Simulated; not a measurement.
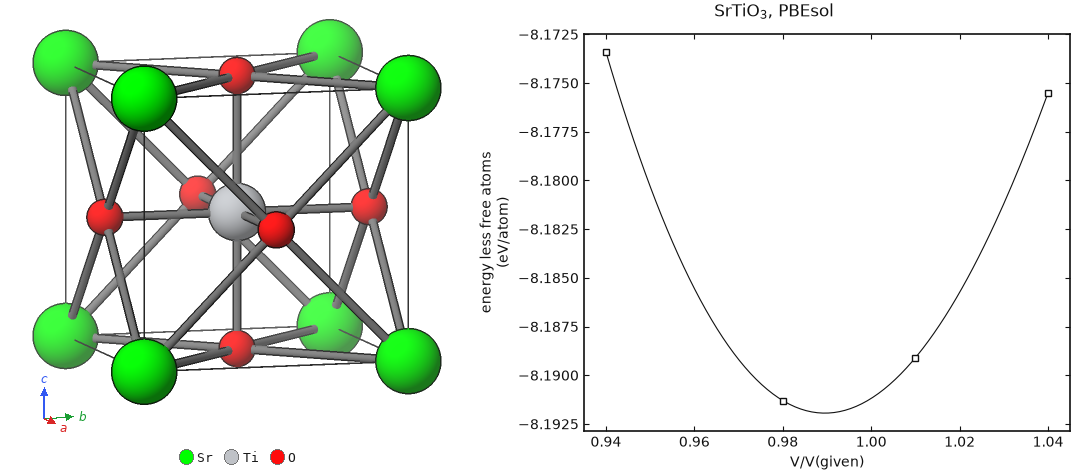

How it was computed, with an electronic-structure code: periodic Kohn-Sham DFT of a crystal at fixed atoms, scaled to the stated factor times the given cell, energy less spherical unpolarised free atoms. Level: PBEsol.

- method: all-electron LAPW
- relativity: scalar
- k mesh: 7×7×7
- occupations: Fermi–Dirac
- smearing width: 0.05 eV
- basis error target: 1 (meV/atom)
- nucleus: Gaussian

The given structure:
```cif
data_structure
_symmetry_space_group_name_H-M 'P 1'
_symmetry_Int_Tables_number 1
_cell_length_a 3.9050
_cell_length_b 3.9050
_cell_length_c 3.9050
_cell_angle_alpha 90.000
_cell_angle_beta 90.000
_cell_angle_gamma 90.000
_cell_volume 59.55
loop_
_atom_site_label
_atom_site_type_symbol
_atom_site_fract_x
_atom_site_fract_y
_atom_site_fract_z
_atom_site_occupancy
Sr1 Sr 0.00000 0.00000 0.00000 1
Ti1 Ti 0.50000 0.50000 0.50000 1
O1 O 0.00000 0.50000 0.50000 1
O2 O 0.50000 0.00000 0.50000 1
O3 O 0.50000 0.50000 0.00000 1
```

**Figure.** Energy less free atoms against V/V(given) for SrTiO₃, space group Pm-3m (No. 221). The conventional cell is drawn beside the plot.

V(given) is 11.91 Å³/atom.

The energy less free atoms is −8.1734 eV/atom at V/V(given) 0.94 and −8.1755 eV/atom at 1.04; the lowest computed point is at V/V(given) 0.98 (−8.1913 eV/atom), and no other minimum shows.

Run times: 4 timed runs behind this (inputs of 5 atoms) took 25 to 26 s of wall time each, on 2 threads of Arm Neoverse V1. Launch command: `dft run input.yaml --threads 2 --pin off --max-ram 8192MiB --backend cpu --events-out ev --progress --plain --runs-dir out`. The hosts were shared, so the times are rough. The program was a development build.
